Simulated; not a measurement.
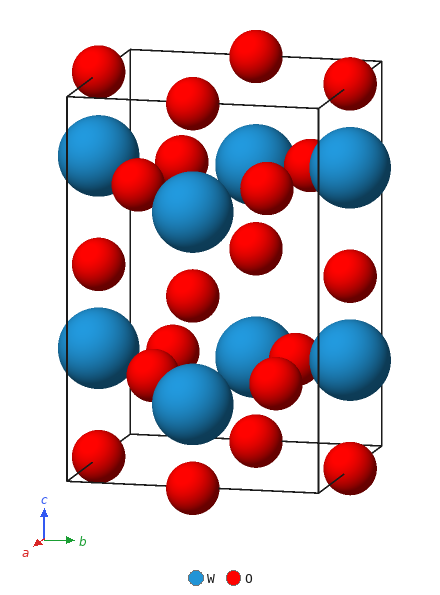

An orthographic spheres-only view of the structure, slightly off an axis. The wireframe shows the conventional unit cell.

WO3, space group P4/ncc (No. 130), a = 5.32 Å, b = 5.32 Å, c = 8.03 Å, α = 90.00°, β = 90.00°, γ = 90.00°.

Level of theory and settings: unnamed code, DFT PBE, scalar-relativistic, plane waves, PAW, E_cut = 420 eV, k-point mesh 6×6×4, Gaussian smearing of 0.02 eV, no spin polarisation.

**What is the band gap, if any?**

A semiconductor at this level, with a gap of 0.80 eV on the k-mesh (the true edges may lie between mesh points, so the gap can be somewhat smaller).

Starting structure: a structure listed in the Materials Project. The final geometry of a relaxation with DFT PBE, scalar-relativistic, plane waves, PAW is shown.

The PBE cell relaxation behind this (16 atoms in its input) needed 11 min (wall time) on one thread of Arm Neoverse V1, with a peak memory of 0.68 GiB. The host was shared, and the program was a development build.
